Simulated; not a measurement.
**Hf₂InC: density, localisation and related maps**

The calculation's input:

```
crystal:
  lattice:
    - [3.3100688318, 0.0, 0.0]
    - [-1.6550344159, 2.8666036966, 0.0]
    - [0.0, 0.0, 14.77338843]
  atoms:
    - { symbol: Hf, position: [0.66666667, 0.33333333, 0.58226165] }
    - { symbol: Hf, position: [0.33333333, 0.66666667, 0.08226165] }
    - { symbol: Hf, position: [0.33333333, 0.66666667, 0.41773835] }
    - { symbol: Hf, position: [0.66666667, 0.33333333, 0.91773835] }
    - { symbol: In, position: [0.66666667, 0.33333333, 0.25] }
    - { symbol: In, position: [0.33333333, 0.66666667, 0.75] }
    - { symbol: C, position: [0.0, 0.0, 0.5] }
    - { symbol: C, position: [0.0, 0.0, 0.0] }
basis:
  ecutwfc: 420
kpoints:
  mp_grid: { grid: [12, 12, 4] }
hamiltonian:
  xc: pbe
scf:
  occupations: { method: gaussian, width: 0.1 }
output:
  forces: true
  stress: true
  eigenvalues: true
  write_density: true
  write_potential: true
  elf: true
  volumetric_format: npy
relax:
  adjacent_minimum: "off"
  f_tol: 0.01
  max_steps: 80
  cell: { stress_tol: 0.05 }
```

Run with:

```sh
dft run input.yaml --threads 1 --pin off --max-ram 2560MiB --backend cpu --events-out ev --progress --plain --runs-dir out
```

Below, planes, directions and counts refer to the conventional cell (a = 3.33 Å, b = 3.33 Å, c = 14.89 Å, α = 90.00°, β = 90.00°, γ = 120.00°).

The fields are those of the relaxed geometry.

Space group P6₃/mmc; a cell that goes back to a database of computed crystals (as listed there, or changed since), not necessarily the ambient phase; started from the database_194 prototype, which need not be the ambient phase.

Method: DFT PBE, scalar-relativistic, plane waves, PAW.

The density is the valence pseudo-density of a PAW calculation; it isn't the true density close to the nuclei.

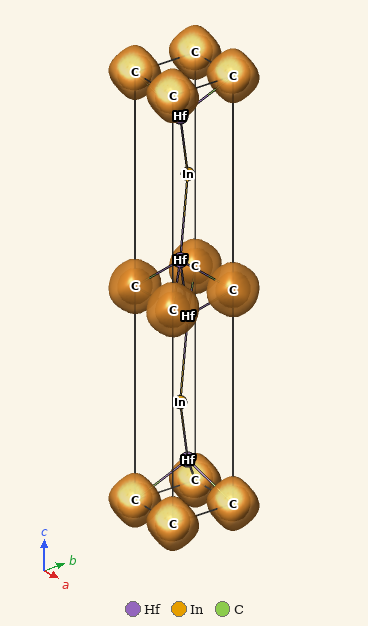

Figure 1. Isosurface of the ELF at 0.75 (orange), seen slightly off an axis. Only the valence region is drawn (cores and ρ < 0.01 e/Å³ removed). Sticks mark near contacts.

**Identify the bonds, lone pairs and shells in this picture.**

The surface consists of two regions wrapped around C (the valence shell of each), counted in one cell of 8 atoms. Regions shared between cells count once. Along the contacts the grid gives the following. Hf–C (2.28 Å): the ELF peaks at about 0.80 in the valence shell of C, 0.7 Å from its nucleus, and is about 0.20 at the midpoint: no shared electron pair shows on this line. Hf–Hf (3.11 Å): the ELF is about 0.20 at the midpoint (no localised pair shows between them).

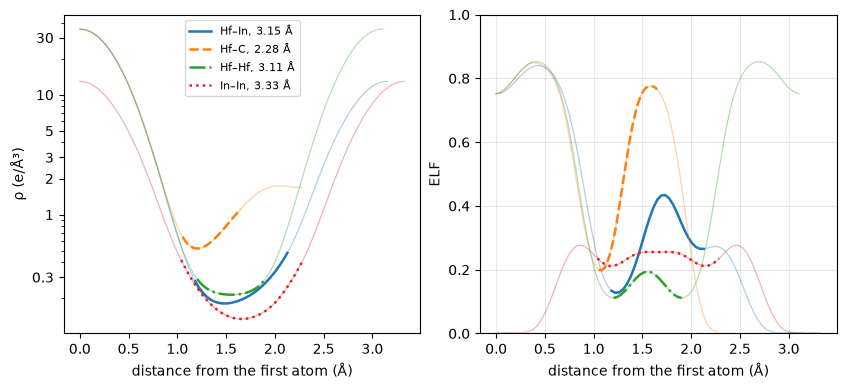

Figure 2. Valence electron density and electron localisation function along straight lines between neighbouring atoms. Thin, pale parts lie inside the atomic spheres.

**What can be read from the curves?**

Hf–In (3.15 Å): the density is about 0.19 e/Å³ at the midpoint; the ELF is about 0.35 at the midpoint.
Hf–C (2.28 Å): ρ at the midpoint is about 0.54 e/Å³; the ELF peaks at about 0.80 in the valence shell of C, 0.7 Å from its nucleus, and is about 0.20 at the midpoint: no shared electron pair shows on this line.
Hf–Hf (3.11 Å): ρ at the midpoint is about 0.21 e/Å³; the ELF is about 0.20 at the midpoint; no shared electron pair shows on this line.
In–In (3.33 Å): the density is about 0.13 e/Å³ at the midpoint; the ELF is about 0.25 at the midpoint; no shared electron pair shows on this line.

**Metal or insulator at this level of theory?**

It is metallic or semimetallic at this level of theory: no gap opens.

The PBE cell relaxation behind this (8 atoms in its input) took 5.3 min of wall time on one thread of Arm Neoverse V1, with a peak memory of 0.74 GiB. The host was shared, so the time is rough. The program was a development build.
